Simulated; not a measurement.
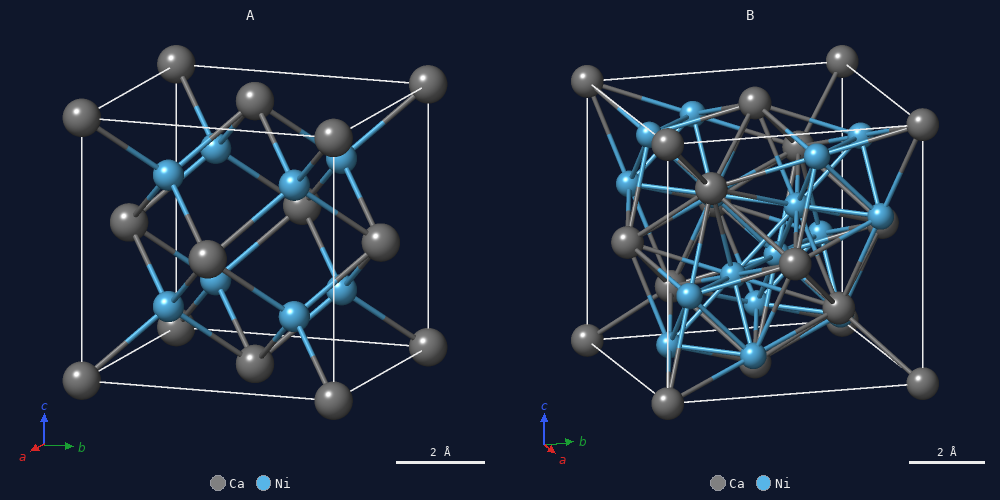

Two structures of CaNi2, each relaxed to rest (conventional cells in solid outline, small ones repeated, not to one scale). Method: DFT PBE, scalar-relativistic, plane waves, PAW, without spin polarisation (spin-restricted runs, not always the ground states).

### Give the type and space group of each.

A: fluorite (CaF₂ type), Fm-3m. B: cubic Laves phase (C15, MgCu₂ type), Fd-3m.

### Which has the lower energy, and by how much?

B is lower, by 1037 meV/atom at this level of theory (energies at zero smearing). Volumes: A 19.6, B 15.5 Å³/atom.

One or both may be structure types tried for this composition rather than known phases.

Of two timed runs behind this (PBE cell relaxation), the shorter took 26 s of wall time and the longer 54 s, on one thread of Intel Xeon Platinum 8375C (Ice Lake) or Intel Xeon Platinum 8488C (Sapphire Rapids). Shared hosts; development build.
